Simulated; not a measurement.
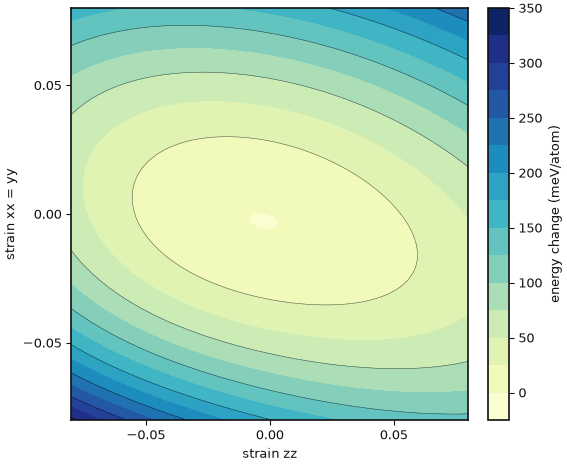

The picture above shows the map of the energy change over strain zz and strain xx = yy.

Computed with an electronic-structure code: biaxial strain in the xy plane and strain along z of a crystal, fractional coordinates fixed, by plane-wave density functional theory with PAW datasets, free energies less that of the undisturbed cell. Level: PBEsol, no spin polarisation.

Question: For which of these solids was it computed?
A. Ti₂AlC, P6_3/mmc (No. 194), 13.6 Å³/atom
B. TaRu, Pm-3m (No. 221), 16.2 Å³/atom
C. P, Imma (No. 74), 15.8 Å³/atom

Answer: C, P: energy change from 0 meV/atom to 332 meV/atom. The others give: Ti₂AlC, energy change from 0 meV/atom to 536 meV/atom; TaRu, energy change from −52 meV/atom to 777 meV/atom.

For P, limits of the calculation: reference crystal is not relaxed.

For TaRu, limits of the calculation: no spin polarisation, a magnetic state may lie lower; reference crystal is not relaxed.

Timing: 75 of the runs behind this (PBEsol single point; inputs of 2 to 8 atoms) took 1.5 to 18 s of wall time each (median 4.4 s), on 1 to 2 threads of various AMD EPYC, Arm Neoverse and Intel Xeon processors. The hosts were shared, and the program was a development build.
